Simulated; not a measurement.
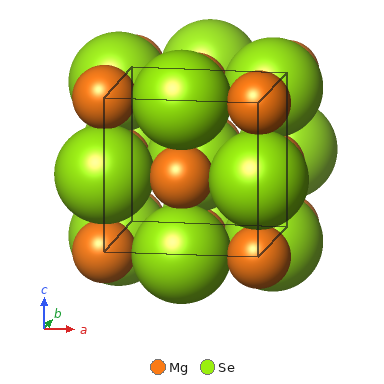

Drawn in the space-filling manner and seen slightly off an axis. One conventional unit cell is framed, with atoms on its boundary repeated.

MgSe, rock salt (NaCl type), space group Fm-3m (No. 225), a = 5.164 Å, b = 5.164 Å, c = 5.164 Å, α = 90.00°, β = 90.00°, γ = 90.00°. Its origin is a structure based on an entry of the Crystallography Open Database. The cell was then strained or its atoms displaced on purpose. It was run through an electronic-structure code as a DFT input.

This one geometry was computed with an electronic-structure code (DFT, plane waves, PAW) at three levels of theory: PBE, r2SCAN and HSE06. It was relaxed with r2SCAN and then strained.

**How does the band gap change with the level of theory?**

PBE: a gap of 2.09 eV, indirect; r2SCAN: a gap of 2.77 eV, indirect; HSE06: a gap of 2.98 eV, indirect.

**Collect the results in a table.**

| level | cutoff (eV) | k-mesh of the run's cell | gap (eV) | pressure (GPa) |
| --- | --- | --- | --- | --- |
| PBE | 420 | 8×8×8 | 2.09 | 17.5 |
| r2SCAN | 500 | 8×8×8 | 2.77 | 16.4 |
| HSE06 | 420 | 6×6×6 | 2.98 | 16.0 |

Gaps are taken on the k-mesh, the band path or extra points of each run.

Wall time of the runs with 2 atoms in the input: PBE single point, 1.1 s; r2SCAN single point, 2.3 s; HSE06 single point, 37 s. They ran on 4 threads of Arm Neoverse N1. This isn't a like-for-like benchmark. The hosts were shared with other jobs. The program was a development build.
